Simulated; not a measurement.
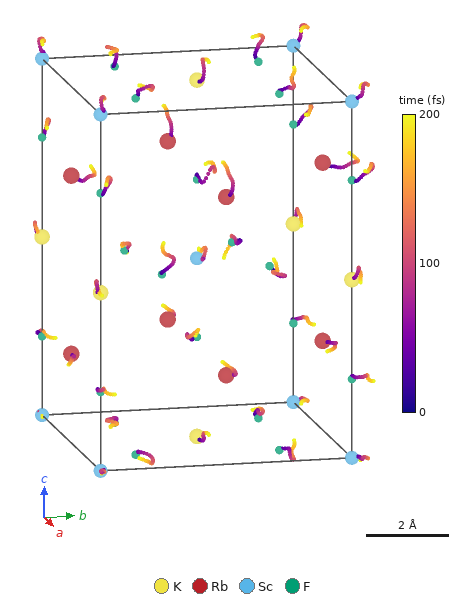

First-principles dynamics of a 20-atom cell of KRb$_{2}$ScF$_{6}$ (set up in I4/m), 200 fs long. Dots mark each atom's position at evenly spaced times, coloured by time; spheres stand at the starting positions. Seen slightly off an axis in the simulation cell.

Level of theory: DFT PBE, scalar-relativistic, plane waves, PAW. Settings: plane-wave cutoff 420 eV; k-point mesh 2 × 2 × 1; Fermi-Dirac smearing 0.002 eV; Langevin thermostat and barostat (NPT); set temperature 500 K; time step 2 fs; friction 0.005 per fs; target pressure 0 GPa.

Describe the motion.

Root-mean-square distances from the starting positions over the second half, with the common drift of all atoms taken out: Rb 0.44 Å, F 0.34 Å, K 0.18 Å, Sc 0.10 Å. Against the typical shortest distance between atoms in the first frame, about 2.0 Å these are large excursions, but over 200 fs one can't yet tell strong vibration from the start of diffusion. Over the second half the temperature averages 414 K (spread ±83 K). The potential energy in the second half lies on average 36.3 meV per atom above the first frame. The mean pressure there is −0.3 GPa. The volume ends +9.2 % from the start.

The PBE dynamics run behind this (20 atoms in its input) took 13 min of wall time on one thread of Arm Neoverse V2, with a peak memory of 0.8 GiB. Launch command: `dft run input.yaml --threads 1 --pin off --max-ram 3072MiB --backend cpu --events-out ev --progress --plain --runs-dir out`. The host was shared with other jobs. The program was a development build.
